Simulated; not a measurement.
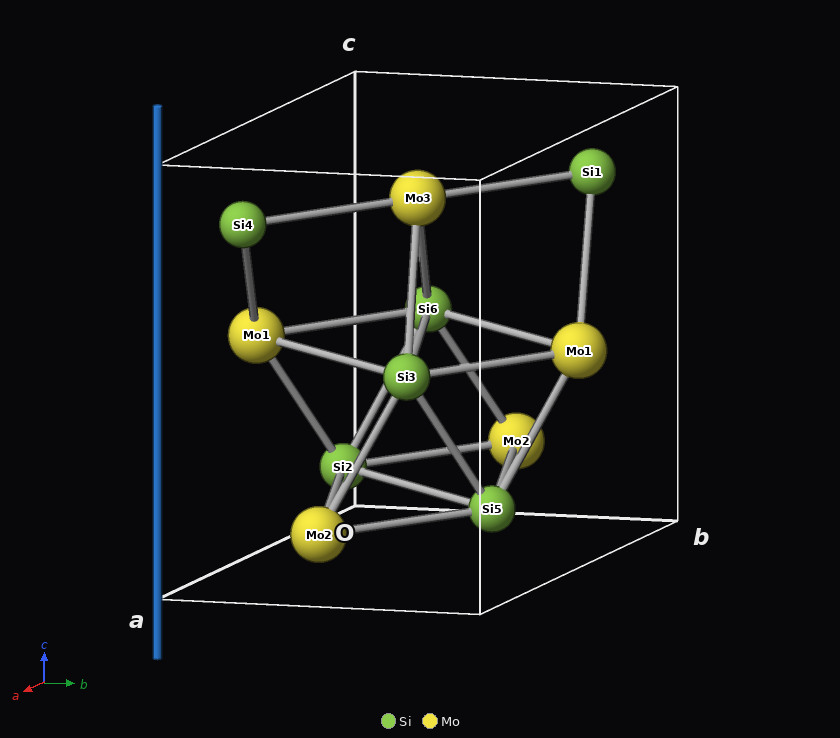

For Si2Mo, coordinates from a relaxation with DFT, PBE, plane waves, PAW: the coloured rod is the axis of a symmetry operation of the crystal. The drawing is computed from the coordinates (standard cell, symmetry found to 0.002 Å).

a = 4.613 Å, b = 4.613 Å, c = 6.610 Å, α = 90.00°, β = 90.00°, γ = 120.00°.

```csv
atom,x,y,z
Si1,0.1640,0.8360,0.8333
Si2,0.3280,0.1640,0.1667
Si3,0.8360,0.6720,0.5000
Si4,0.8360,0.1640,0.8333
Si5,0.6720,0.8360,0.1667
Si6,0.1640,0.3280,0.5000
Mo1,0.5000,0.0000,0.5000
Mo2,0.0000,0.5000,0.1667
Mo3,0.5000,0.5000,0.8333
```

Take the operation x, y, z → y+1, −x+y+1, z−1/3.

Question: What kind of operation is it, and where does it lie?

Answer: It is a 6₂ screw rotation with translation (0, 0, −1/3), about the line along [0 0 1] through (1, 0, 1/2).

Question: Onto which atom does it carry each atom (up to whole multiples of a, b and c)?

Answer: Si1 → Si3, Si2 → Si1, Si3 → Si5, Si4 → Si6, Si5 → Si4, Si6 → Si2, Mo1 → Mo2, Mo2 → Mo3, Mo3 → Mo1.

Timing: the PBE relaxation behind this (9 atoms in its input) took 37 s of wall time on one thread of AMD EPYC 7R13 (Zen 3). The command was `dft run input.yaml --threads 1 --pin off --max-ram 29491MiB --backend cpu --events-out ev --progress --plain --runs-dir out`. The host was shared, so the time is rough. The program was a development build.
